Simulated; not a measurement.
```
Ta As
1.0
    -3.42641    3.42641    0.00000
     3.46084    3.46084    0.00000
     0.00000    0.00000  -11.73588
Ta As
8 8
Direct
  0.25000 0.75000 0.50003
  0.75000 0.25000 0.50003
  0.25000 0.25000 0.00003
  0.75000 0.75000 0.00003
  0.00000 0.00000 0.75003
  0.50000 0.50000 0.75003
  0.00000 0.50000 0.25003
  0.50000 0.00000 0.25003
  0.25000 0.75000 0.91737
  0.75000 0.25000 0.91737
  0.25000 0.25000 0.41737
  0.75000 0.75000 0.41737
  0.00000 0.50000 0.66737
  0.50000 0.00000 0.66737
  0.00000 0.00000 0.16737
  0.50000 0.50000 0.16737
```

Space group Fdd2; a cell that goes back to a database of computed crystals (as listed there, or changed since), not necessarily the ambient phase; computed pressure about −4 GPa in this cell.

Computed with an electronic-structure code, Kohn-Sham DFT of a periodic cell, PBEsol, built-in PAW.

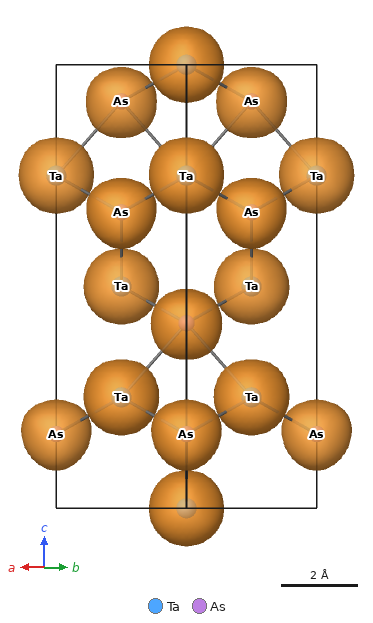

TaAs. Isosurface of the valence pseudo-density at 0.6 e/Å³ (orange), seen along [110]. Sticks mark near contacts.

Core electrons are frozen (PAW), and the valence fields are smoothed inside the atomic spheres.

Which contacts does the surface bridge?

Answer. At this value the density breaks into separate islands; it holds about 75 % of the electrons treated as valence (semicore included). It bridges none of the near contacts. It is pinched off along the sampled Ta–As (2.61 Å) contacts. On the grid the lowest density along these lines, outside the cores, is 0.42 e/Å³ (Ta–As, 2.61 Å).

The PBEsol band structure behind this (4 atoms in its input) took 46 s (wall time) on 2 threads of Arm Neoverse V2, with a peak memory of 0.63 GiB. Launch command: `dft run input.yaml --threads 2 --pin off --max-ram 5632MiB --backend cpu --events-out ev --progress --plain --runs-dir out`. The host was shared with other jobs. The program was a development build.
